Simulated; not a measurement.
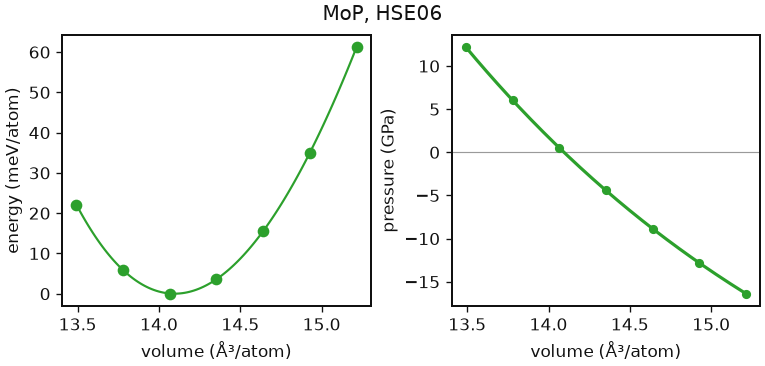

The plot gives the computed energy and pressure against volume for MoP, space group P-6m2 (No. 187).

Cell as given: a = 3.223 Å, b = 3.223 Å, c = 3.191 Å, α = 90.00°, β = 90.00°, γ = 120.00°; 2 atoms.

Method: plane-wave DFT, no spin polarisation; energies at scaled volumes of the given cell, shape and fractions fixed, counted from the fit's minimum, third-order Birch-Murnaghan fit. Level: HSE06.

- k mesh: 6×6×6
- occupations: Fermi–Dirac
- smearing width: 0.05 eV
- potentials: built-in PAW
- wave cutoff: 420 eV
- density cutoff: 1680 eV

Question: Give the fitted equation-of-state parameters.

Answer: A third-order Birch–Murnaghan fit gives V0 = 14.10 Å³/atom, B0 = 253 GPa and B′ = 4.4.

Question: How does the pressure vary with volume?

Answer: It falls from 12.19 GPa at volume 13.49 Å³/atom to −16.38 GPa at 15.21 Å³/atom, and changes sign near 14.10 Å³/atom.

Limits of the calculation: the atomic fractions, and in a volume scan the shape, are frozen while scaling, which makes layered, chain and framework solids too stiff.

Timing: the HSE06 equation of state behind this (2 atoms in its input) needed 2.2 min on 2 threads of AMD EPYC 7R13 (Zen 3). The host was shared, and the program was a development build.
